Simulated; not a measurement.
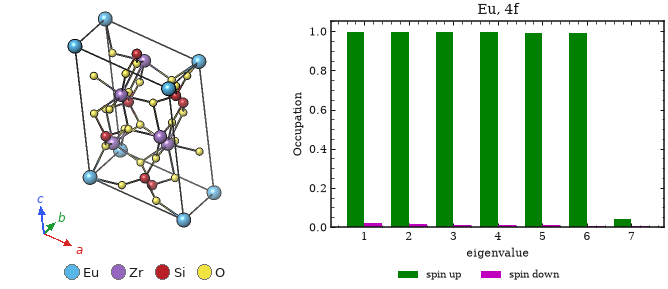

Describe the figure.

Eigenvalues of the local occupation matrix of the f shell (Löwdin-orthogonalised atomic projectors). The structure is drawn too. System: EuZr₅Si₆O₂₄ (defect cell), 36 atoms in the cell. Level of theory: DFT PBE+U, scalar-relativistic, plane waves, PAW, Ueff = 6 eV on Eu f, spin-polarised, 2×2×2 k mesh, 420 eV cutoff, Gaussian smearing of 0.02 eV.

Counting eigenvalues over 0.6 as filled, Eu has 6 filled f states (f⁶), 6 up and 0 down; the eigenvalues sum to 6.1. The small eigenvalues come from mixing with neighbours' orbitals.

The run may have settled in a state above the lowest, so this need not be the ground state. Spin-orbit coupling is left out, which matters for Eu. Open shells can settle in several states, and this one need not be the lowest.

Timing: a run of the PBE+U relaxation behind this (36 atoms in its input) took 2.3 min (wall time) on 8 threads of Arm Neoverse V1, with a peak memory of 3 GiB. The host was shared, so the time is rough. The program was a development build.
